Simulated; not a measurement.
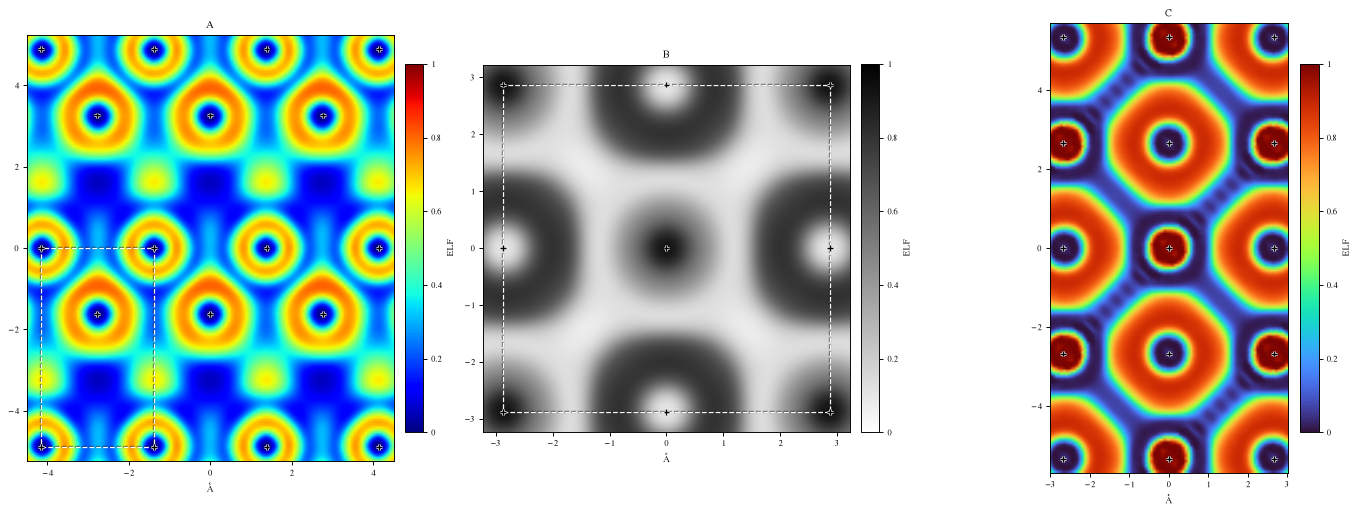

The ELF of 3 systems, each on a plane through atoms (crosses mark nuclei in the plane).

The calculation used an electronic-structure code, DFT PBE, scalar-relativistic, plane waves, PAW.

System 1: WC, the (110) plane of the conventional cell. Space group P-6m2; changed on purpose from its base cell (volume × 0.91, shape and atoms relaxed); computed pressure about 44 GPa in this cell.

System 2: CdSe, the (001) plane of the conventional cell. Space group Fm-3m; a cell that goes back to a database of computed crystals (as listed there, or changed since), not necessarily the ambient phase.

```xyz
8
Lattice="5.7479 0.0000 0.0000 0.0000 5.7479 0.0000 0.0000 0.0000 5.7479" Properties=species:S:1:pos:R:3 pbc="T T T"
Cd    0.0000    0.0000    0.0000
Cd    2.8740    2.8740    0.0000
Cd    2.8740    0.0000    2.8740
Cd    0.0000    2.8740    2.8740
Se    2.8740    0.0000    0.0000
Se    0.0000    2.8740    0.0000
Se    0.0000    0.0000    2.8740
Se    2.8740    2.8740    2.8740
```

System 3: LiBr, the (010) plane of the conventional cell. Space group Fm-3m; changed on purpose from its base cell (volume × 0.91); computed pressure about 3 GPa in this cell.

```yaml
crystal:
  lattice:
    - [5.34026, 0.00000, 0.00000]
    - [0.00000, 5.34026, 0.00000]
    - [0.00000, 0.00000, 5.34026]
  atoms:
    - { symbol: Li, position: [0.00000, 0.00000, 0.00000] }
    - { symbol: Li, position: [0.50000, 0.50000, 0.00000] }
    - { symbol: Li, position: [0.50000, 0.00000, 0.50000] }
    - { symbol: Li, position: [0.00000, 0.50000, 0.50000] }
    - { symbol: Br, position: [0.50000, 0.00000, 0.00000] }
    - { symbol: Br, position: [0.00000, 0.50000, 0.00000] }
    - { symbol: Br, position: [0.00000, 0.00000, 0.50000] }
    - { symbol: Br, position: [0.50000, 0.50000, 0.50000] }
```

Question: Which map belongs to which system?

Answer: Panel A is system 1, WC: the plane holds W and C. W–C (2.14 Å): the ELF peaks at about 0.80 in the valence shell of C, 0.7 Å from its nucleus, and is about 0.30 at the midpoint. Panel B is system 2, CdSe: the plane holds Cd and Se. Cd–Se (2.87 Å): the ELF is about 0.30 at the midpoint and 0.15 at its lowest between the atoms. Panel C is system 3, LiBr: the plane holds Li and Br. Li–Br (2.67 Å): the ELF is about 0.75 at the midpoint: a closed-shell, largely ionic contact.

Wall time of the runs with 2 atoms in the input: PBE single point (2 runs), 1.2 to 5 s each; PBE fixed-volume relaxation, 40 s. They ran on one thread of Arm Neoverse V1. Launch command: `dft run input.yaml --threads 1 --pin off --max-ram 2560MiB --backend cpu --events-out ev --progress --plain --runs-dir out`. The times give a sense of scale, and aren't a controlled comparison. The hosts were shared, so the times are rough. The program was a development build.
